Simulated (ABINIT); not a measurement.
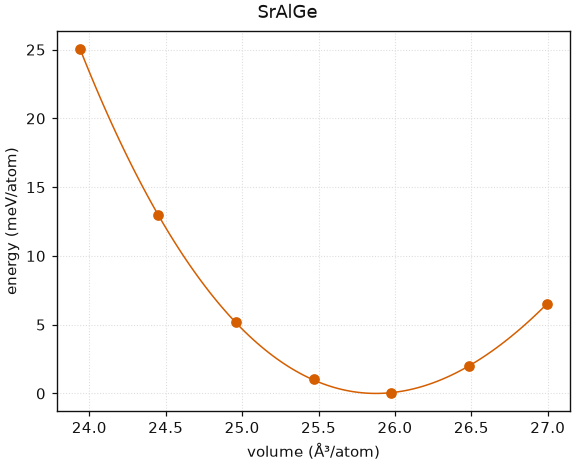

The plot gives the computed energy against volume for SrAlGe, space group P-6m2 (No. 187).

The given structure:
```
CELL_PARAMETERS angstrom
4.29652 0.00000 0.00000
-2.14826 3.72090 0.00000
0.00000 0.00000 4.77902
ATOMIC_POSITIONS crystal
Sr 0.00000 0.00000 0.00000
Ge 0.33333 0.66667 0.50000
Al 0.66667 0.33333 0.50000
```

Calculation (ABINIT 10.8.3): plane-wave DFT, no spin polarisation; energies at scaled volumes of the given cell, shape and fractions fixed, counted from the fit's minimum, third-order Birch-Murnaghan fit. Level: PBE.

- k mesh: 7×7×6
- occupations: Fermi–Dirac
- smearing width: 0.05 eV
- potentials: JTH PAW PBE v2.0
- wave cutoff: 598.7 eV
- program settings: ecut fine grid 1197.3 eV

This calculation gives: equilibrium volume 25.88 Å³/atom and bulk modulus 47.1 GPa.

Now Ge is replaced by Si on all its sites, which gives SrAlSi in the same structure. The second calculation uses wave cutoff 408.1708 eV. How do these quantities change?

The equilibrium volume falls from 25.88 to 25.04 Å³/atom (−3.2 %) and the bulk modulus rises from 47.1 to 55.8 GPa (+18 %).

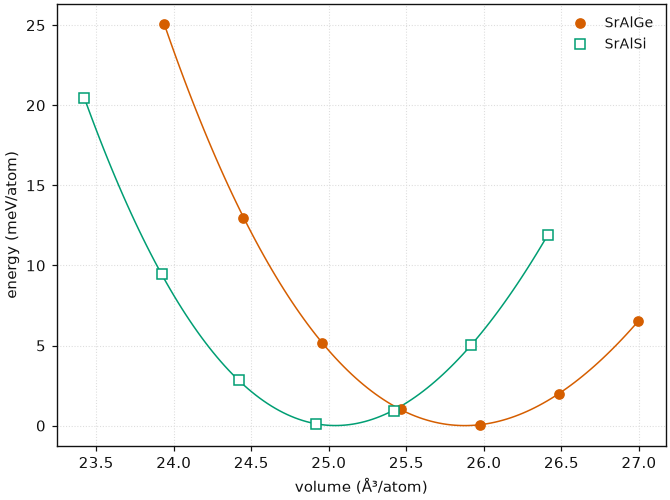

The two results together.

For both, limits of the calculation: pressures at fixed basis lie under the slope of the energies; the atomic fractions, and in a volume scan the shape, are frozen while scaling, which makes layered, chain and framework solids too stiff.

V0 and the bulk modulus come from third-order Birch–Murnaghan fits.

Time and hardware: of two timed runs behind this (PBE equation of state; inputs of 3 atoms), the shorter took 2 min of wall time and the longer 5.4 min, on one thread of Arm Neoverse V1. Launch command: `abinit run.abi > log 2>&1`. The hosts were shared, so the times are rough.
